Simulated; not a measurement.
Geometry relaxation of GaP

The run: geometry relaxation of GaP (F-43m, 2 atoms in the cell). Method and program: DFT PBE, scalar-relativistic, plane waves, PAW, no spin polarisation.

The structure derives from an entry of the Crystallography Open Database. It belongs to a series of runs on one base structure; here: relaxed again at 16 GPa on a finer mesh. Figures and captions count atoms from 1; the log counts them from 0 in places.

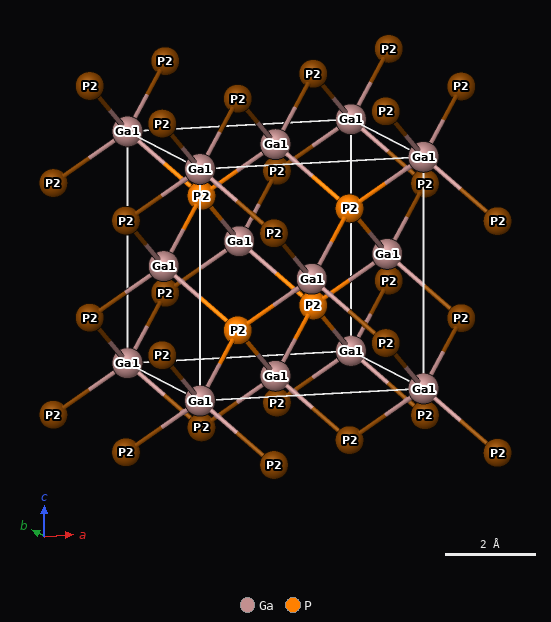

The input geometry (ball-and-stick view of the cell 4 times as large as that of the calculation, set on its symmetry axes, seen slightly off an axis; neighbours outside the cell are drawn fainter; atoms are numbered from 1 in the order of the input).

### Results in brief

- outcome: converged
- space group (tolerance 0.01 Å): F-43m (216)
- electrons treated: 18
- free energy: −4539.3068 eV
- Fermi energy: 8.690 eV
- gap on the k-point mesh: 1.37 eV
- pressure: 16.00 GPa
- final volume: 35.94 Å³
- largest force (length of the vector) at the end: under 0.001 eV/Å
- final cell: a = 3.704 Å, b = 3.704 Å, c = 3.704 Å, α = 60.00°, β = 60.00°, γ = 60.00°
- hardware: 1 thread of Intel Xeon @ 2.50GHz (Skylake/Cascade Lake), 64 GiB of memory available, shared host
- wall time: 10 s
- peak memory: 0.4 GiB

The cell was relaxed to the target pressure of the input; what is minimised is then the enthalpy E + pV.

### Input file
```yaml
crystal:
  lattice:
    - [0.0, 2.6194648076, 2.6194648076]
    - [2.6194648076, 0.0, 2.6194648076]
    - [2.6194648076, 2.6194648076, 0.0]
  atoms:
    - { symbol: Ga, position: [0.0, 0.0, 0.0] }
    - { symbol: P, position: [0.75, 0.75, 0.75] }
basis:
  ecutwfc: 420
kpoints:
  mp_grid: { grid: [10, 10, 10] }
hamiltonian:
  xc: pbe
scf:
  occupations: { method: fixed }
output:
  forces: true
  stress: true
  eigenvalues: true
  write_density: true
  write_potential: true
  elf: true
  volumetric_format: npy
relax:
  adjacent_minimum: "off"
  f_tol: 0.001
  max_steps: 60
  cell: { stress_tol: 0.02, p_target: 16.0 }
```

Launched with:
```bash
dft run input.yaml --threads 1 --pin off --max-ram 3072MiB --backend cpu --events-out ev --progress --plain --runs-dir out
```

### Log
```
Engine: dft, x86_64-unknown-linux-gnu
Pseudopotentials: kind: paw
Pseudopotential: Ga, paw, valence charge 13, recommended cutoff 420 eV (normal), Ga.paw
Pseudopotential: P, paw, valence charge 5, recommended cutoff 420 eV (normal), P.paw
Functional definition: PBE
  parameter kappa = 0.804
  parameter beta = 0.06672455060314922
  exchange = pbe_x(kappa = kappa, mu = beta*pi^2/3)
  correlation = pbe_c(beta = beta)
Crystal: 2 atoms, lattice volume = 35.947 Å³
Basis set: ecut = 420 eV, 725 PW (Γ), exchange–correlation on 50×50×50 points (8 copies of the dense FFT grid, shifted against one another)
Bands: 13, of which v1, the nominal top of the filled ones, is band 9 counted from 1 (8 counted from 0)
Symmetry: 24 space group operations
Space group: F-43m (ITA 216), of the structure as read, at distance tolerance 3.3e-5 Å
k-points: 47 of 1000 (time reversal used)
Non-local potential: Ga, projectors of the file, l = 0: 2, l = 1: 2, l = 2: 3, l = 3: 1
Non-local potential: P, projectors of the file, l = 0: 2, l = 1: 2, l = 2: 2
PAW form: soft (Blöchl's): semilocal exchange-correlation on the pseudo side does not see the compensation charge
PAW one-centre angular grid: Ga, 590 points (default); XC on 64 Gauss nodes
PAW one-centre angular grid: P, 110 points (default); XC on 64 Gauss nodes
Initial density: superposition of atomic densities (neutral atoms: chi_scale 0, normalization atom), corrected by the library's trained network
Initial wavefunctions: pseudopotential atomic-orbital guess
Functional: x = pbe(κ = 0.804, μ = 0.2195149727645171), c = pbe(β = 0.06672455060314922)
SCF iter   1: F=—  HF=-4539.308380 eV  |F-HF|=—  |Δ(HF+E_count)|=         —  Δρ=1.40e-3  dr2=9.29e-4  ethr=1.77e-3  ⟨swp⟩=5.2  Hψ=3286  notcnv=0  defer=86
preconditioner: auto → none  [insulator: Δε(μ)=1.361 eV  Ē_g=16.050 eV  n_scr=14 (ndim 8)  ℏωp=26.3 eV  f_vac=0.003  ε∞_Penn≈3.7]
SCF iter   2: F=—  HF=-4539.307371 eV  |F-HF|=—  |Δ(HF+E_count)|=   1.01e-3  Δρ=1.44e-3  dr2=3.84e-4  ethr=5.16e-6  ⟨swp⟩=2.9  Hψ=1599  notcnv=0  defer=91
SCF iter   3: F=—  HF=-4539.307225 eV  |F-HF|=—  |Δ(HF+E_count)|=   1.46e-4  Δρ=5.17e-4  dr2=4.49e-5  ethr=2.13e-6  ⟨swp⟩=2.0  Hψ=1152  notcnv=0  defer=84
SCF iter   4: F=—  HF=-4539.307257 eV  |F-HF|=—  |Δ(HF+E_count)|=   3.18e-5  Δρ=9.87e-5  dr2=2.41e-6  ethr=2.49e-7  ⟨swp⟩=2.8  Hψ=1093  notcnv=0  defer=74
SCF iter   5: F=—  HF=-4539.307257 eV  |F-HF|=—  |Δ(HF+E_count)|=   8.56e-8  Δρ=2.07e-5  dr2=1.38e-7  ethr=1.34e-8  ⟨swp⟩=2.0  Hψ=1026  notcnv=0  defer=76
SCF iter   6: F=-4539.307257 eV  HF=-4539.307257 eV  |F-HF|=2.71e-8  |Δ(HF+E_count)|=   2.80e-7  Δρ=1.45e-5  dr2=3.51e-8  ethr=5.56e-10  ⟨swp⟩=13.1  Hψ=5129  notcnv=0
SCF 1 converged in 6 iterations: F = -4539.307257 eV  dr2 = 3.51e-8
  greatest PAW one-centre occupation: 0.994 electrons in one spin orbital (limit 2), on the Ga atom at site 0 (counted from 0), in its partial waves of l = 2
relax step   1: F+E_penalty+E_count = -4539.30725703 eV  Δ(F+E_penalty+E_count) = +0.000e0 eV  max|allowed force component| = 2.498e-16 eV/Å  Δτ_max = 0.0000 Å  P = +15.978 GPa  Ω = 35.947 Å³  (6 SCF iters, dr2 threshold 1.00e-7 eV, accepted)
Crystal: 2 atoms, lattice volume = 35.943 Å³
Initial density: handed on by an earlier stage of this run
Initial wavefunctions: those handed on with the density
iter 1 solved again at ethr=3.11e-10 eV; its pass at ethr=3.10e-3 eV (dr2=5.60e-8 eV) is discarded
SCF iter   1: F=—  HF=-4539.306783 eV  |F-HF|=—  |Δ(HF+E_count)|=         —  Δρ=1.32e-5  dr2=5.14e-8  ethr=3.11e-10  ⟨swp⟩=2.2  Hψ=3479  notcnv=0
preconditioner: auto → none  [insulator: Δε(μ)=1.373 eV  Ē_g=16.047 eV  n_scr=14 (ndim 8)  ℏωp=26.3 eV  f_vac=0.001  ε∞_Penn≈3.7]
SCF iter   2: F=—  HF=-4539.306783 eV  |F-HF|=—  |Δ(HF+E_count)|=   3.51e-7  Δρ=2.61e-6  dr2=2.26e-9  ethr=2.85e-10  ⟨swp⟩=2.0  Hψ=1034  notcnv=0
SCF iter   3: F=-4539.306783 eV  HF=-4539.306783 eV  |F-HF|=2.28e-10  |Δ(HF+E_count)|=  6.26e-10  Δρ=1.70e-6  dr2=7.55e-10  ethr=6.68e-12  ⟨swp⟩=8.0  Hψ=4051  notcnv=0
SCF 2 converged in 3 iterations: F = -4539.306783 eV  dr2 = 7.55e-10
relax step   2: F+E_penalty+E_count = -4539.30678273 eV  Δ(F+E_penalty+E_count) = +4.743e-4 eV  max|allowed force component| = 8.038e-17 eV/Å  Δτ_max = 0.0000 Å  P = +15.997 GPa  Ω = 35.943 Å³  energy of the carried Pulay correction = +1.574e-6 eV  (3 SCF iters, dr2 threshold 1.20e-9 eV, accepted)
Initial wavefunctions: pseudopotential atomic-orbital guess (no wavefunctions were taken with the density)
iter 1 solved again at ethr=1.11e-6 eV; its pass at ethr=3.10e-3 eV (dr2=1.99e-4 eV) is discarded
SCF iter   1: F=—  HF=-4539.306786 eV  |F-HF|=—  |Δ(HF+E_count)|=         —  Δρ=2.13e-6  dr2=1.01e-9  ethr=1.11e-6  ⟨swp⟩=2.9  Hψ=4820  notcnv=0  defer=90
eigensolver tolerance schedule: the retry pair's looser diagonalisation over-reported the residual by 197538.02 of it (diagonalisation noise at an unbounded share of the residual, at the tolerance the schedule requests for it); recorded, not acted on — ethr = c·dr2/N_el stays at c = 1.0e-1
preconditioner: auto → none  [insulator: Δε(μ)=1.373 eV  Ē_g=16.046 eV  n_scr=14 (ndim 8)  ℏωp=26.3 eV  f_vac=0.001  ε∞_Penn≈3.7]
SCF iter   2: F=—  HF=-4539.306783 eV  |F-HF|=—  |Δ(HF+E_count)|=   3.28e-6  Δρ=1.04e-6  dr2=4.24e-10  ethr=5.60e-12  ⟨swp⟩=4.3  Hψ=1565  notcnv=0  defer=84
SCF iter   3: F=—  HF=-4539.306783 eV  |F-HF|=—  |Δ(HF+E_count)|=  2.36e-11  Δρ=5.00e-7  dr2=7.07e-11  ethr=2.36e-12  ⟨swp⟩=2.9  Hψ=1052  notcnv=0  defer=84
SCF iter   4: F=—  HF=-4539.306783 eV  |F-HF|=—  |Δ(HF+E_count)|=  9.73e-11  Δρ=1.94e-7  dr2=1.19e-11  ethr=1.00e-12  ⟨swp⟩=2.1  Hψ=838  notcnv=0  defer=81
SCF iter   5: F=-4539.306783 eV  HF=-4539.306783 eV  |F-HF|=0.00e0  |Δ(HF+E_count)|=  2.73e-12  Δρ=6.69e-8  dr2=1.40e-12  ethr=1.00e-12  ⟨swp⟩=10.3  Hψ=3767  notcnv=0
SCF 3 converged in 5 iterations: F = -4539.306783 eV  dr2 = 1.40e-12
relax step   3: F+E_penalty+E_count = -4539.30678273 eV  Δ(F+E_penalty+E_count) = -3.174e-10 eV  max|allowed force component| = 6.361e-17 eV/Å  Δτ_max = 0.0000 Å  P = +15.997 GPa  Ω = 35.943 Å³  stress off target by 3.16e-3 GPa  SCF on the basis re-selected at this cell (its energy is not comparable with the rows above)  (5 SCF iters)
```

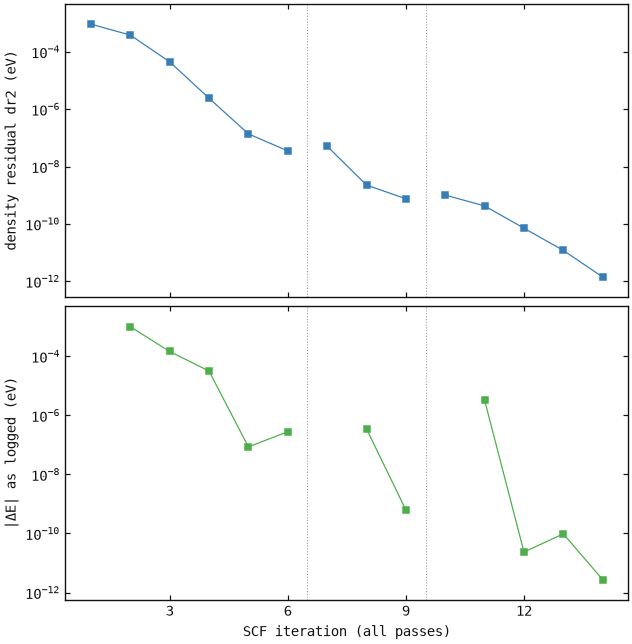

Convergence of the self-consistent field: density residual dr2 and size of the energy change against the SCF iteration. The dotted lines part the SCF passes of the relaxation: geometry steps, rejected trials and re-solves on a re-selected basis. The passes take 6, 3 and 5 iterations.

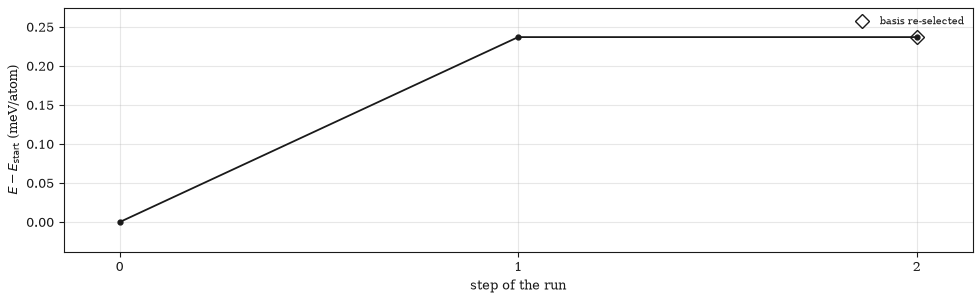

Progress of the relaxation, step by step (the first geometry is step 0 here and step 1 in the log). Over 1 geometry step the energy rises by 0.2 meV per atom. With the target pressure of 16 GPa, the enthalpy E + pV changes by next to nothing (0.0 meV per atom). All forces vanish by symmetry, so only the cell relaxes. The pressure goes from 15.98 to 16.00 GPa. No atom moves by more than 0.005 Å. The lattice vectors keep their values. The space group stays F-43m (No. 216). A last SCF at the same geometry on a re-selected plane-wave basis shifts the energy by next to nothing (0.0 meV per atom).

```
basis re-selected at this cell: Δ(F+E_penalty+E_count) = -3.174e-10 eV, ΔP = -0.000 GPa vs the last step (what re-selecting the basis moved, of the pressure what is left beyond the Pulay correction that the steps carried, after the strain that the cell walked since its last selection, with what the two solves' SCF thresholds leave and, on support functions, any second-order correction that the steps lacked; it is no measure of the basis error at this ecutwfc). This SCF's stress stands 3.16e-3 GPa from its target on what of the cell is left free (relax.cell.stress_tol is 2.00e-2 GPa) and its largest allowed force component is 6.36e-17 eV/Å (relax.f_tol is 1.00e-3 eV/Å): within both
SCF converged after 5 iterations
Free energy (F): -4539.306783 eV
Harris-Foulkes:  -4539.306783 eV  (|F-HF|=0.00e0)
Internal energy: -4539.306783 eV  (E = F + TS)
E sigma→0 (E₀):  -4539.306783 eV
Fermi energy:    8.689898 eV
--- Per-component energies (eV) ---
  E_band       = -35.308685
  E_kinetic    = 190.381682
  E_local      = -2119.369858  (includes V_loc(G=0)·N_el)
  E_nonlocal   = 458.783490
  E_hartree    = 986.759692
  E_xc         = -132.863455
  E_vxc        = -121.762395  (∫ρ·V_xc dr)
  E_paw        = -2557.282667  (= ΣΔE_a)
  E_vpaw       = -416.860872  (= ΣTr[D̂ρ^β])
  E_aug_tail   = -0.000108  (compensation charges beyond the density's cutoff)
  E_ewald      = -1365.715559
  E_smearing   = -0.000000  (= −TS)
  E_closure    = 0.000000  (closes the sum)
  Σ components = -4539.306783   (vs F -4539.306783, Δ=0.00e0)
--- Forces (eV/Å), atoms counted from 1 ---
  atom   1  Ga     0.00000000     0.00000000     0.00000000
  atom   2  P      0.00000000    -0.00000000    -0.00000000
  max |Σ_I F_I| component: 6.48e-17 eV/Å
--- Stress (GPa, compression-positive) ---
       15.996838       0.000000       0.000000
        0.000000      15.996838       0.000000
        0.000000       0.000000      15.996838
  P = ⅓ Tr σ = 15.9968 GPa (159.968 kbar)
--- Band table (eV; the first three rows and the last of 47) ---
  k-point 0: bands = ["-6.0983", "-6.0983", "-6.0983", "-5.9561", "-5.9561", "-4.7656", "8.6899", "8.6899", "8.6899", "11.5235", "12.5152", "12.5152", "12.5152"]
  k-point 1: bands = ["-6.1161", "-6.0938", "-6.0938", "-5.9563", "-5.9563", "-4.6110", "7.4891", "8.5018", "8.5018", "11.7936", "12.7926", "12.7926", "13.1260"]
  k-point 2: bands = ["-6.1550", "-6.0827", "-6.0827", "-5.9556", "-5.9556", "-4.1680", "5.5000", "8.1052", "8.1052", "11.4464", "13.3056", "13.3056", "14.8102"]
  k-point 46: bands = ["-6.2499", "-6.0371", "-6.0132", "-5.9826", "-5.9410", "-1.0831", "1.5603", "4.6008", "4.7205", "12.7620", "13.1608", "15.7542", "15.8486"]
--- Relaxed structure (2 steps of the walk, 2 accepted, 1 SCFs on fresh bases) ---
  F+E_penalty+E_count = -4539.30678273 eV   max|allowed force component| = 6.361e-17 eV/Å   (the final SCF, on the basis selected at the relaxed cell)
  cell:  # Å, volume = 35.9426 Å³
    - [1.4776578895397212e-33, 2.6193489620296795, 2.6193489620296795]
    - [2.6193489620296795, 5.4010943548693255e-33, 2.6193489620296795]
    - [2.6193489620296795, 2.6193489620296795, 5.859677837829928e-33]
  atoms:
    - { symbol: Ga, position: [1.1733172341162026e-33, -6.525236837251989e-34, -9.15983950393589e-34] }
    - { symbol: P, position: [0.7499999999999999, 0.7499999999999999, 0.7499999999999999] }
```

### Trajectory as extended XYZ (Å, eV, eV/Å), 3 frames, from step=1 to step=3
```
2
Lattice="0.0000 2.6195 2.6195 2.6195 0.0000 2.6195 2.6195 2.6195 0.0000" Properties=species:S:1:pos:R:3:forces:R:3 step=1 energy=-4539.30726 pressure_GPa=15.98
Ga    0.0000    0.0000    0.0000    0.0000   0.0000   0.0000
P     3.9292    3.9292    3.9292    0.0000   0.0000   0.0000
2
Lattice="0.0000 2.6193 2.6193 2.6193 0.0000 2.6193 2.6193 2.6193 0.0000" Properties=species:S:1:pos:R:3:forces:R:3 step=2 energy=-4539.30678 pressure_GPa=16.00
Ga    0.0000    0.0000    0.0000    0.0000   0.0000   0.0000
P     3.9290    3.9290    3.9290    0.0000   0.0000   0.0000
2
Lattice="0.0000 2.6193 2.6193 2.6193 0.0000 2.6193 2.6193 2.6193 0.0000" Properties=species:S:1:pos:R:3:forces:R:3 step=3 energy=-4539.30678 pressure_GPa=16.00
Ga    0.0000    0.0000    0.0000    0.0000   0.0000   0.0000
P     3.9290    3.9290    3.9290    0.0000   0.0000   0.0000
```

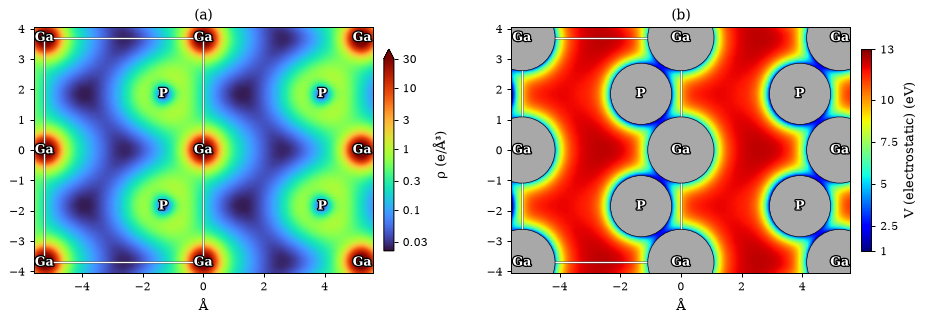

(a) valence charge density (pseudo); (b) electrostatic potential (local pseudopotential plus Hartree) felt by an electron on the (101) plane of the conventional cell. Grey discs, where drawn, cover atomic cores. Atoms in the plane: Ga and P. Ga–P (2.27 Å): the density is about 0.63 e/Å³ at the midpoint. Away from the nuclei the density in this plane falls to 0.02 e/Å³ at its lowest. Outside the cores the potential energy rises away from the atoms and is highest about 2.3 Å from the nearest atoms; outside the discs it spans about 11 eV, and its zero is arbitrary. Core electrons are frozen (PAW), so the fields are smoothed inside the atomic spheres.

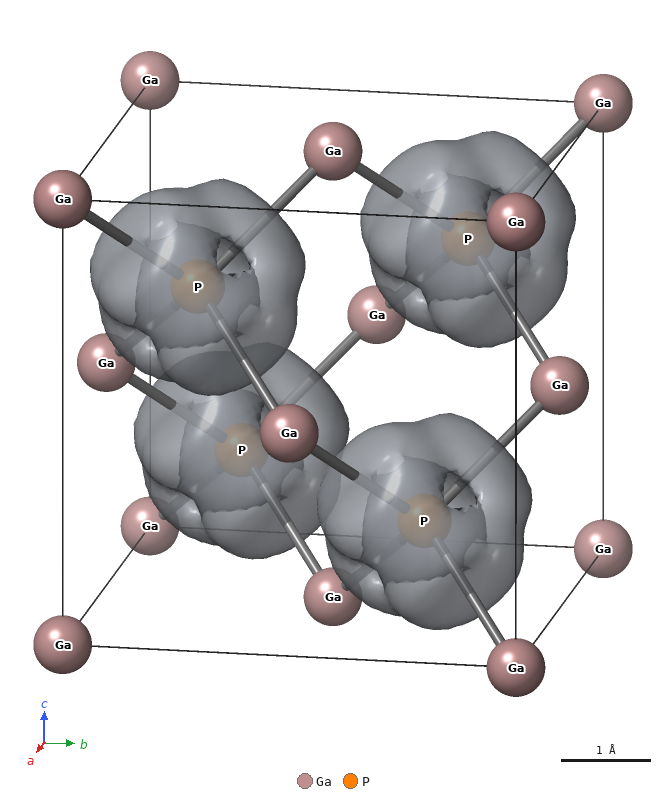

Isosurface of the electron localisation function at 0.7 (grey), seen slightly off an axis. Core shells and regions of very low density are left out. Sticks mark near contacts. The outline is the cell set on symmetry axes. Along the contacts the grid gives the following. Ga–P (2.27 Å): the ELF is about 0.75 at the midpoint.
